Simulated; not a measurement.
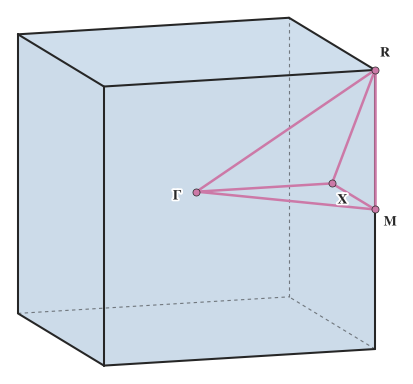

The figure shows the first Brillouin zone with its special points and a band path. Crystal: SrHfO3, the geometry relaxed with the program, DFT, r2SCAN, plane waves, PAW; the starting structure was generated, so it need not be a known form of this composition. All values are computed from the atomic coordinates in the standard setting (tolerance 0.002 Å).

Labels and path follow the convention of Hinuma et al. (2017), as computed by seekpath.

Q: Name the Bravais lattice of the crystal.

A: A simple cubic lattice (cP; extended symbol cP2). The zone is a cube: 6 faces (6 with 4 edges), 12 edges, 8 vertices.

Q: In which order does the conventional band path visit the special points?

A: Γ–X–M–Γ–R–X | R–M

The r2SCAN relaxation behind this (5 atoms in its input) took 9.8 s of wall time on 2 threads of AMD EPYC 7R13 (Zen 3), with a peak memory of 0.76 GiB. The host was shared with other jobs. The program was a development build.
